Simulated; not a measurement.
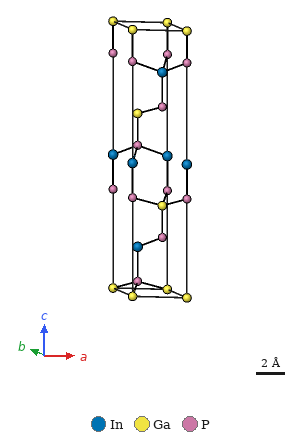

Phonons of a crystal of InGaP2, space group R3m (No. 160), at the zone centre. A ball-and-stick model of the conventional cell (3 times the calculation's cell), seen slightly off an axis. Lengths and directions refer to the drawn axes.

Level of theory: DFT PBEsol, scalar-relativistic, plane waves, PAW.

The input:
```yaml
crystal:
  lattice:
    - [2.0273717651, 1.1705036343, 6.6343427726]
    - [-2.0273717651, 1.1705036343, 6.6343427726]
    - [0.0, -2.3410072687, 6.6343427726]
  atoms:
    - { symbol: In, position: [0.500247, 0.500247, 0.500247] }
    - { symbol: Ga, position: [0.000219, 0.000219, 0.000219] }
    - { symbol: P, position: [0.119575, 0.119575, 0.119575] }
    - { symbol: P, position: [0.629958, 0.629958, 0.629958] }
basis:
  ecutwfc: 420
kpoints:
  mp_grid: { grid: [12, 12, 12] }
hamiltonian:
  xc: pbesol
scf:
  occupations: { method: gaussian, width: 0.05 }
output:
  eigenvalues: true
phonons:
  method: fd
  supercell: [1, 1, 1]
  amplitude: 0.02
  eigenvectors: true
  dielectric: false
```

Run as
```bash
dft run input.yaml --threads 2 --pin off --max-ram 5120MiB --backend cpu --events-out ev --progress --plain --runs-dir out
```

Frequencies are those without the non-analytic (LO–TO) term.

Q: Give the spectrum at this point.

A: The calculation's cell holds 4 atoms, so there are 9 optical modes, in 6 levels. The optical modes span 3E + 3A₁. No level is unstable.

```
level  symmetry  frequency (cm⁻¹)                    activity
    1         E                66  infrared- and Raman-active
    2        A₁               187  infrared- and Raman-active
    3         E               297  infrared- and Raman-active
    4        A₁               307  infrared- and Raman-active
    5         E               312  infrared- and Raman-active
    6        A₁               334  infrared- and Raman-active
```

The modes drawn as arrows (one member of each degenerate set):

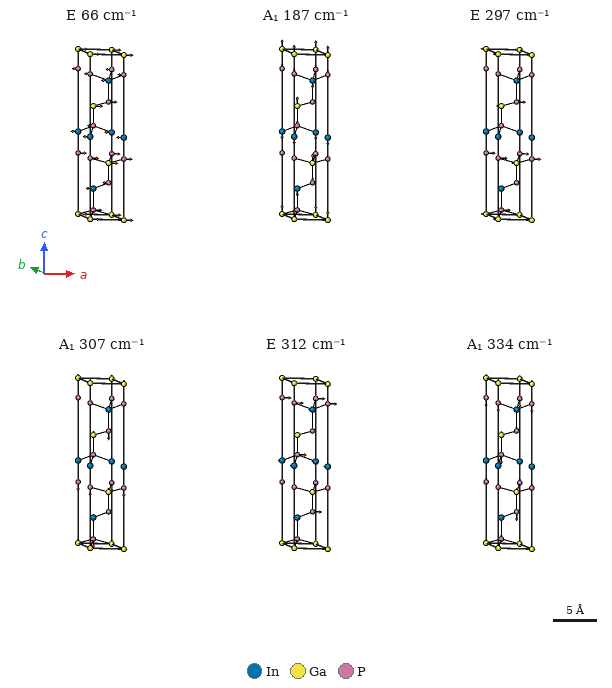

Timing: the PBEsol phonon run behind this took 14 min of wall time on 2 threads of Intel Xeon at 2.5 GHz (Skylake/Cascade Lake), with a peak memory of 1.2 GiB. The host was shared with other jobs. The program was a development build.
